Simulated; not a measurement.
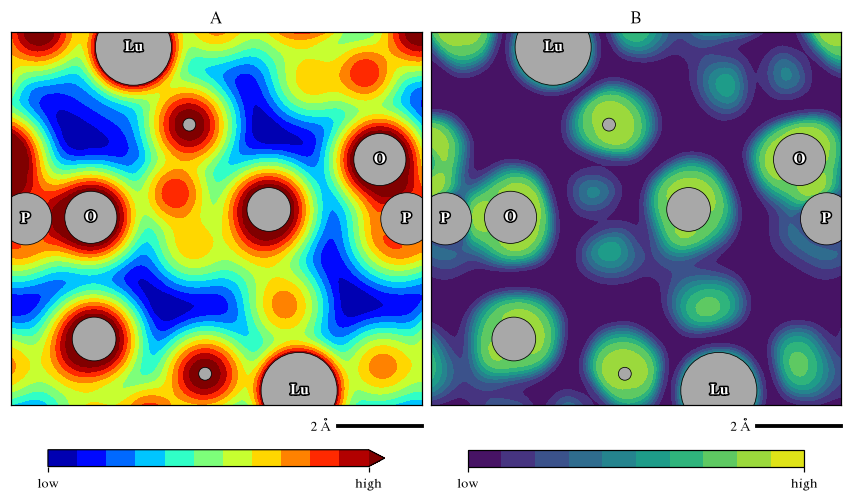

LuPO₄: 2 fields on the (111) plane of the conventional cell, with unlabelled colour scales. Grey discs cover the atomic cores.

Space group I4₁/amd.

Theory: DFT PBE+D3(BJ), scalar-relativistic, plane waves, PAW.

> Which field does each panel show? The fields are: electron localisation function and valence pseudo-density.

Panel A: valence pseudo-density. Panel B: electron localisation function. From the grid: P–O (1.55 Å): ρ is about 1.7 e/Å³ halfway; the ELF peaks at about 0.85 between the atoms; a shared but strongly polarised pair.

Time and hardware: the PBE+D3(BJ) cell relaxation behind this needed 42 s (wall time) on 4 threads of AMD EPYC 7B13 (Zen 3). Shared host; development build.
